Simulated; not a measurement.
Input

```
crystal:
  lattice:
    - [4.6168523821, 0.0, 0.0]
    - [-2.3084261911, 3.9983114484, 0.0]
    - [0.0, 0.0, 6.653222]
  atoms:
    - { symbol: W, position: [0.5, 0.0, 0.5] }
    - { symbol: W, position: [0.5, 0.5, 0.8333333333] }
    - { symbol: W, position: [0.0, 0.5, 0.1666666667] }
    - { symbol: Si, position: [0.327252, 0.163626, 0.1666666667] }
    - { symbol: Si, position: [0.836374, 0.163626, 0.8333333333] }
    - { symbol: Si, position: [0.163626, 0.327252, 0.5] }
    - { symbol: Si, position: [0.672748, 0.836374, 0.1666666667] }
    - { symbol: Si, position: [0.163626, 0.836374, 0.8333333333] }
    - { symbol: Si, position: [0.836374, 0.672748, 0.5] }
hamiltonian:
  xc: revpbe
  pseudopotentials: { kind: paw }
kpoints:
  mp_grid: { grid: [7, 7, 4] }
scf:
  occupations: { method: fermi_dirac, width: 0.05 }
output:
  forces: true
  stress: true
  eigenvalues: true
  write_density: true
  write_potential: true
  elf: true
  volumetric_format: npy
relax:
  f_tol: 0.01
  max_steps: 40
  cell: { stress_tol: 0.05 }
```

Launched as:

```sh
dft run input.yaml --threads 4 --pin off --max-ram 11264MiB --backend cpu --events-out ev --progress --plain --runs-dir out
```

Below, planes, directions and counts refer to the conventional cell (a = 4.63 Å, b = 4.63 Å, c = 6.66 Å, α = 90.00°, β = 90.00°, γ = 120.00°).

The fields are those of the run's last geometry, not of the input's.

Space group P6₂22; a cell that goes back to a database of computed crystals (as listed there, or changed since), not necessarily the ambient phase.

Theory: Kohn-Sham DFT of a periodic cell, revPBE, built-in PAW.

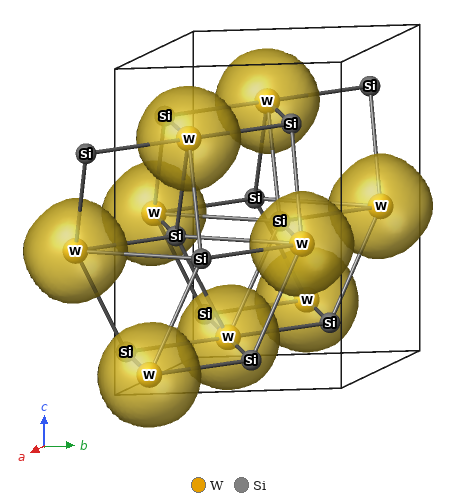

Si2W. Isosurface of the valence electron density at 0.6 e/Å³ (yellow), seen slightly off an axis. Sticks mark near contacts.

The density is the valence pseudo-density of a PAW calculation; it isn't the true density close to the nuclei.

Q: Which contacts does the surface bridge?

A: At this value the density breaks into separate islands; it holds about 45 % of the electrons treated as valence (semicore included). It bridges none of the near contacts. It is pinched off along the sampled Si–W (2.60 Å) and Si–W (2.66 Å) contacts. On the grid the lowest density along these lines, outside the cores, is 0.42 e/Å³ (Si–W, 2.60 Å) and 0.4 e/Å³ (Si–W, 2.66 Å).

The revPBE cell relaxation behind this (9 atoms in its input) took 19 s of wall time on 4 threads of Arm Neoverse V1, with a peak memory of 0.48 GiB. The host was shared, and the program was a development build.
